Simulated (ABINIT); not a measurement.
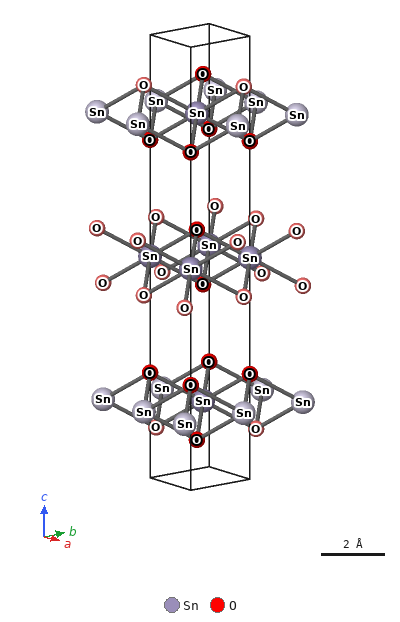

**Figure 1.** The input geometry (ball-and-stick view of the cell 3 times as large as that of the calculation, set on its symmetry axes, seen slightly off an axis; neighbours outside the cell are drawn fainter). Near neighbours in the crystal (not all of them lie inside the picture): Sn has 6 O at 2.13 Å; O has 3 Sn at 2.13 Å.

# Electronic-structure run of SnO2 (part 1 of 3)

The run: band-structure run of SnO2 (R-3m, 3 atoms in the cell). Method and program: Kohn-Sham DFT of a periodic cell, TB-mBJ, JTH PAW LDA v2.0, no spin polarisation (ABINIT 10.8.3).

The structure derives from a Materials Project entry.

What the program printed
```
.Version 10.8.3 of ABINIT
 DATASET    1 : space group R-3 m (#166); Bravais hR (rhombohedral)
================================================================================
 Values of the parameters that define the memory need for DATASET  1.
     intxc =       0    ionmov =       0      iscf =       7    lmnmax =      18
     lnmax =       6     mgfft =      48  mpssoang =       3    mqgrid =    3001
     natom =       3  nloc_mem =       2    nspden =       1   nspinor =       1
    nsppol =       1      nsym =      12    n1xccc =       1    ntypat =       2
    occopt =       3   xclevel =       2
       mpw =        2103          nfft =      110592          nkpt =          44
 PAW method is used; the additional fine FFT grid is defined by:
   mgfftf=        64    nfftf =    262144
================================================================================
================================================================================

 DATASET    2 : space group R-3 m (#166); Bravais hR (rhombohedral)
================================================================================
 Values of the parameters that define the memory need for DATASET  2.
     intxc =       0    ionmov =       0      iscf =      -2    lmnmax =      18
     lnmax =       6     mgfft =      48  mpssoang =       3    mqgrid =    3001
     natom =       3  nloc_mem =       2    nspden =       1   nspinor =       1
    nsppol =       1      nsym =      12    n1xccc =       1    ntypat =       2
    occopt =       3   xclevel =       2
       mpw =        2107          nfft =      110592          nkpt =          16
 PAW method is used; the additional fine FFT grid is defined by:
   mgfftf=        64    nfftf =    262144
================================================================================
================================================================================

--------------------------------------------------------------------------------
------------- Echo of variables that govern the present computation ------------
--------------------------------------------------------------------------------
 -outvars: echo values of preprocessed input variables --------
            acell      1.8897261259E+00  1.8897261259E+00  1.8897261259E+00 Bohr
              amu      1.18710000E+02  1.59994000E+01
           diemix      3.00000000E-01
             ecut      2.80000000E+01 Hartree
           getden1          0
           getden2          1
          getkden1          0
          getkden2          1
             iscf1          7
             iscf2         -2
              ixc     -208012
           jdtset        1    2
           kptopt1          1
           kptopt2         -2
         kptrlatt        7    0    0      0    7    0      0    0    7
          kptrlen1     4.27820825E+01
          kptrlen2     3.00000000E+01
            natom           3
            nband1         17
            nband2         23
           nbdbuf1          0
           nbdbuf2          4
           ndtset           2
           ndivsm1          0
           ndivsm2          6
            ngfft          48      48      48
          ngfftdg          64      64      64
             nkpt1         44
             nkpt2         16
            nstep         100
             nsym          12
           ntypat           2
           occopt           3
        optforces           0
        optstress           0
        pawecutdg      5.00000000E+01 Hartree
         pawxcdev           0
        prtebands           0
           prteig1          0
           prteig2          1
          prtkden           1
           prtpot1          1
           prtpot2          0
         prtvclmb1          1
         prtvclmb2          0
           prtvha1          1
           prtvha2          0
           prtvol1          0
           prtvol2         -3
            prtwf           0
            rprim      1.6170930752E+00  9.3362912230E-01  4.8005925840E+00
                      -1.6170930752E+00  9.3362912230E-01  4.8005925840E+00
                       0.0000000000E+00 -1.8672582446E+00  4.8005925840E+00
           shiftk1     0.00000000E+00  0.00000000E+00  0.00000000E+00
           shiftk2     5.00000000E-01  5.00000000E-01  5.00000000E-01
          spgroup         166
           tolvrs1     1.00000000E-07
           tolvrs2     0.00000000E+00
           tolwfr1     0.00000000E+00
           tolwfr2     1.00000000E-11
           tsmear      1.83746611E-03 Hartree
            typat      1  2  2
          usekden           1
           useylm           1
           xangst      2.7734246398E-17 -1.3847289847E-17  7.2008888760E+00
                      -2.9264580480E-16 -3.3510088449E-18  1.0986108123E+01
                       9.4785868410E-18 -3.5726360785E-18  3.4156696294E+00
            xcart      5.2410130001E-17 -2.6167585396E-17  1.3607707839E+01
                      -5.5302042296E-16 -6.3324889624E-18  2.0760735541E+01
                       1.7911933190E-17 -6.7513037358E-18  6.4546801362E+00
             xred      5.0000000000E-01  5.0000000000E-01  5.0000000000E-01
                       7.6283000000E-01  7.6283000000E-01  7.6283000000E-01
                       2.3717000000E-01  2.3717000000E-01  2.3717000000E-01
            znucl       50.00000    8.00000

================================================================================

 chkinp: Checking input parameters for consistency, jdtset=   1.

 chkinp: Checking input parameters for consistency, jdtset=   2.

================================================================================
== DATASET  1 ==================================================================

--- !DatasetInfo
iteration_state: {dtset: 1, }
dimensions: {natom: 3, nkpt: 44, mband: 17, nsppol: 1, nspinor: 1, nspden: 1, mpw: 2103, }
cutoff_energies: {ecut:  28.0, pawecutdg:  50.0, }
electrons: {nelect:   2.60000000E+01, charge:   0.00000000E+00, occopt:   3.00000000E+00, tsmear:   1.83746611E-03, }
meta: {optdriver: 0, ionmov: 0, optcell: 0, iscf: 7, paral_kgb: 0, }
...

 Real(R)+Recip(G) space primitive vectors, cartesian coordinates (Bohr,Bohr^-1):
 R(1)=  3.0558630  1.7643033  9.0718052  G(1)=  0.1636199  0.0944660  0.0367439
 R(2)= -3.0558630  1.7643033  9.0718052  G(2)= -0.1636199  0.0944660  0.0367439
 R(3)=  0.0000000 -3.5286067  9.0718052  G(3)=  0.0000000 -0.1889320  0.0367439
 Unit cell volume ucvol=  2.9346216E+02 bohr^3
 Angles (23,13,12)=  3.65937182E+01  3.65937182E+01  3.65937182E+01 degrees

 Coarse grid specifications (used for wave-functions):

 getcut: wavevector=  0.0000  0.0000  0.0000  ngfft=  48  48  48
         ecut(hartree)=     28.000   => boxcut(ratio)=   2.07070

 Fine grid specifications (used for densities):

 getcut: wavevector=  0.0000  0.0000  0.0000  ngfft=  64  64  64
         ecut(hartree)=     50.000   => boxcut(ratio)=   2.06596

--- Pseudopotential description ------------------------------------------------
- pspini: atom type   1  psp file is ./Sn.LDA_PW-JTH.xml
 Pseudopotential format is: paw10
 basis_size (lnmax)=  6 (lmn_size= 18), orbitals=   0   0   1   1   2   2
 Spheres core radius: rc_sph= 2.51086398
 Shapefunction is BESSEL type: shapef(r,l)=aa(1,l)*jl(q(1,l)*r)+aa(2,l)*jl(q(2,l)*r)
 Radius for shape functions =  1.40702157
 Compensation charge density is not taken into account in XC energy/potential

- pspini: atom type   2  psp file is ./O.LDA_PW-JTH.xml
 Pseudopotential format is: paw10
 basis_size (lnmax)=  4 (lmn_size=  8), orbitals=   0   0   1   1
 Spheres core radius: rc_sph= 1.41465230
 Shapefunction is SIN type: shapef(r)=[sin(pi*r/rshp)/(pi*r/rshp)]**2
 Radius for shape functions =  1.20231231
 Compensation charge density is not taken into account in XC energy/potential

   8.77737183E+02                                ecore*ucvol(ha*bohr**3)
--------------------------------------------------------------------------------

================================================================================

--- !BeginCycle
iteration_state: {dtset: 1, }
solver: {iscf: 7, nstep: 100, nline: 4, wfoptalg: 10, }
tolerances: {tolvrs: 1.00E-07, }
...

     iter   Etot(hartree)      deltaE(h)  residm     vres2
 ETOT  1  -81.972221527624    -8.197E+01 5.244E-01 1.530E+04
 ETOT  2  -81.270676202779     7.015E-01 1.029E-01 6.595E+03
 ETOT  3  -81.809772566148    -5.391E-01 2.126E-02 1.063E+03
 ETOT  4  -81.897175286402    -8.740E-02 7.766E-03 3.358E+02
 ETOT  5  -82.006027726317    -1.089E-01 2.229E-03 1.419E+02
 ETOT  6  -81.999012004389     7.016E-03 1.193E-03 5.994E+01
 ETOT  7  -82.021150855566    -2.214E-02 1.046E-03 2.875E+01
 ETOT  8  -82.028926523160    -7.776E-03 8.379E-04 1.354E+01
 ETOT  9  -82.022978927085     5.948E-03 6.330E-04 5.933E+00
 ETOT 10  -82.024421578026    -1.443E-03 6.175E-04 2.688E+00
 ETOT 11  -82.026746936829    -2.325E-03 4.021E-04 1.313E+00
 ETOT 12  -82.028095252859    -1.348E-03 6.392E-04 6.255E-01
 ETOT 13  -82.028005393606     8.986E-05 4.007E-04 3.068E-01
 ETOT 14  -82.027805574248     1.998E-04 5.853E-04 1.497E-01
 ETOT 15  -82.027755996326     4.958E-05 3.623E-04 7.331E-02
 ETOT 16  -82.027765078775    -9.082E-06 4.830E-04 3.592E-02
 ETOT 17  -82.027758927341     6.151E-06 2.920E-04 1.760E-02
 ETOT 18  -82.027759859603    -9.323E-07 3.633E-04 8.625E-03
 ETOT 19  -82.027749393254     1.047E-05 2.154E-04 4.225E-03
 ETOT 20  -82.027744629752     4.764E-06 2.543E-04 2.070E-03
 ETOT 21  -82.027750224200    -5.594E-06 1.485E-04 1.015E-03
 ETOT 22  -82.027759952165    -9.728E-06 1.690E-04 4.977E-04
 ETOT 23  -82.027753358400     6.594E-06 9.771E-05 2.436E-04
 ETOT 24  -82.027754435147    -1.077E-06 1.085E-04 1.194E-04
 ETOT 25  -82.027753738459     6.967E-07 6.230E-05 5.851E-05
 ETOT 26  -82.027754418770    -6.803E-07 6.800E-05 2.867E-05
 ETOT 27  -82.027753558918     8.599E-07 3.893E-05 1.404E-05
 ETOT 28  -82.027753823543    -2.646E-07 4.201E-05 6.881E-06
 ETOT 29  -82.027754069620    -2.461E-07 2.401E-05 3.371E-06
 ETOT 30  -82.027753837561     2.321E-07 2.570E-05 1.651E-06
 ETOT 31  -82.027753905357    -6.780E-08 1.469E-05 8.092E-07
 ETOT 32  -82.027753802127     1.032E-07 1.562E-05 3.966E-07
 ETOT 33  -82.027753854237    -5.211E-08 1.081E-05 1.943E-07
 ETOT 34  -82.027753834767     1.947E-08 9.447E-06 9.526E-08

 At SCF step   34       vres2   =  9.53E-08 < tolvrs=  1.00E-07 =>converged.

Result for kinetic energy density :

--------------------------------------------------------------------------------
 Total kinetic energy density [Ha/Bohr^3]
)     Maximum=    2.4839E+00  at reduced coord.    0.7656    0.7656    0.7656
)     Minimum=    2.9988E-04  at reduced coord.    0.0000    0.0000    0.0000
   Integrated=    2.7350E+01
--------------------------------------------------------------------------------

--- !ResultsGS
iteration_state: {dtset: 1, }
comment   : Summary of ground state results
lattice_vectors:
- [  3.0558630,   1.7643033,   9.0718052, ]
- [ -3.0558630,   1.7643033,   9.0718052, ]
- [  0.0000000,  -3.5286067,   9.0718052, ]
lattice_lengths: [   9.73390,    9.73390,    9.73390, ]
lattice_angles: [ 36.594,  36.594,  36.594, ] # degrees, (23, 13, 12)
lattice_volume:   2.9346216E+02
convergence: {deltae:  1.947E-08, res2:  9.526E-08, residm:  9.447E-06, diffor:  0.000E+00, }
etotal    :  -8.20277538E+01
entropy   :   0.00000000E+00
fermie    :   1.82892556E-01
cartesian_stress_tensor: null
pressure_GPa: null
xred      :
- [  5.0000E-01,   5.0000E-01,   5.0000E-01, Sn]
- [  7.6283E-01,   7.6283E-01,   7.6283E-01,  O]
- [  2.3717E-01,   2.3717E-01,   2.3717E-01,  O]
cartesian_forces: null
force_length_stats: {min: null, max: null, mean: null, }
...

 Integrated electronic density in atomic spheres:
 ------------------------------------------------
 Atom  Sphere_radius  Integrated_density
    1        2.51086         11.84711515
    2        1.41465          4.66066635
    3        1.41465          4.66066635

================================================================================

 ----iterations are completed or convergence reached----

 Mean square residual over all n,k,spin=   20.471E-09; max=  94.471E-07
 reduced coordinates (array xred) for    3 atoms
       0.500000000000      0.500000000000      0.500000000000
       0.762830000000      0.762830000000      0.762830000000
       0.237170000000      0.237170000000      0.237170000000
 rms dE/dt=  0.0000E+00; max dE/dt=  0.0000E+00; dE/dt below (all hartree)
    1       0.000000000000      0.000000000000      0.000000000000
    2       0.000000000000      0.000000000000      0.000000000000
    3       0.000000000000      0.000000000000      0.000000000000

 cartesian coordinates (angstrom) at end:
    1      0.00000000000000    -0.00000000000000     7.20088887600000
    2     -0.00000000000000    -0.00000000000000    10.98610812255816
    3      0.00000000000000    -0.00000000000000     3.41566962944184
 length scales=  1.889726125908  1.889726125908  1.889726125908 bohr
              =  1.000000000000  1.000000000000  1.000000000000 angstroms
 Fermi (or HOMO) energy (hartree) =   0.18289   Average Vxc (hartree)=  -0.24082
 Eigenvalues (hartree) for nkpt=  44  k points:
 kpt#   1, nband= 17, wtk=  0.00292, kpt=  0.0000  0.0000  0.0000 (reduced coord)
  -0.61677   -0.60728   -0.60728   -0.59972   -0.59972   -0.56040   -0.51486   -0.00100
   0.08757    0.08757    0.09973    0.09973    0.12659    0.26181    0.41599    0.61074
   0.61074
      occupation numbers for kpt#   1
   2.00000    2.00000    2.00000    2.00000    2.00000    2.00000    2.00000    2.00000
   2.00000    2.00000    2.00000    2.00000    2.00000    0.00000    0.00000    0.00000
   0.00000
 prteigrs : prtvol=0 or 1, do not print more k-points.

--- !EnergyTerms
iteration_state     : {dtset: 1, }
comment             : Components of total free energy in Hartree
kinetic             :  2.73497338410164E+01
hartree             :  4.21161930074787E+01
xc                  : -1.39873721078578E+00
Ewald energy        : -6.52851045359770E+01
psp_core            :  2.99097227230427E+00
local_psp           : -1.14654459766327E+02
PAW spherical_terms :  2.68536485575231E+01
internal            : -8.20277538347669E+01
'-kT*entropy'       :  1.79426620076171E-15
total_energy        : -8.20277538347669E+01
total_energy_eV     : -2.23208889248809E+03
...

--- !EnergyTermsDC
iteration_state     : {dtset: 1, }
comment             : '"Double-counting" decomposition of free energy'
band_energy         : -7.48828055430669E+00
Ewald energy        : -6.52851045359770E+01
psp_core            :  2.99097227230427E+00
xc_dc               : -3.22216916447641E+01
PAW spherical_terms :  1.99763503623656E+01
internal            : -8.20277541003779E+01
'-kT*entropy'       :  1.79426620076171E-15
total_energy_dc     : -8.20277541003779E+01
total_energy_dc_eV  : -2.23208889971573E+03
...

--- !EnergyTermsWithPAWCore
iteration_state     : {dtset: 1, }
comment             : 'Components of total free energy, including PAW core contributions'
Total energy        : -6.15145678252496E+03
Total energy DC     : -6.15145678279057E+03
Total energy (eV)   : -1.67389666484746E+05
Total energy DC (eV): -1.67389666491974E+05
...

================================================================================
== DATASET  2 ==================================================================

--- !DatasetInfo
iteration_state: {dtset: 2, }
dimensions: {natom: 3, nkpt: 16, mband: 23, nsppol: 1, nspinor: 1, nspden: 1, mpw: 2107, }
cutoff_energies: {ecut:  28.0, pawecutdg:  50.0, }
electrons: {nelect:   2.60000000E+01, charge:   0.00000000E+00, occopt:   3.00000000E+00, tsmear:   1.83746611E-03, }
meta: {optdriver: 0, ionmov: 0, optcell: 0, iscf: -2, paral_kgb: 0, }
...

 mkfilename : getden/=0, take file _DEN from output of DATASET   1.

 mkfilename : getkden/=0, take file _KDEN from output of DATASET   1.

 Real(R)+Recip(G) space primitive vectors, cartesian coordinates (Bohr,Bohr^-1):
 R(1)=  3.0558630  1.7643033  9.0718052  G(1)=  0.1636199  0.0944660  0.0367439
 R(2)= -3.0558630  1.7643033  9.0718052  G(2)= -0.1636199  0.0944660  0.0367439
 R(3)=  0.0000000 -3.5286067  9.0718052  G(3)=  0.0000000 -0.1889320  0.0367439
 Unit cell volume ucvol=  2.9346216E+02 bohr^3
 Angles (23,13,12)=  3.65937182E+01  3.65937182E+01  3.65937182E+01 degrees

 Coarse grid specifications (used for wave-functions):

 getcut: wavevector=  0.0000  0.0000  0.0000  ngfft=  48  48  48
         ecut(hartree)=     28.000   => boxcut(ratio)=   2.07070

 Fine grid specifications (used for densities):

 getcut: wavevector=  0.0000  0.0000  0.0000  ngfft=  64  64  64
         ecut(hartree)=     50.000   => boxcut(ratio)=   2.06596
--------------------------------------------------------------------------------
```

Run time: the TB-mBJ band structure behind this (3 atoms in its input) took 10 min of wall time on one thread of AMD EPYC 9R45 (Zen 5). Launch command: `abinit run.abi > log 2>&1`. The host was shared, so the time is rough.
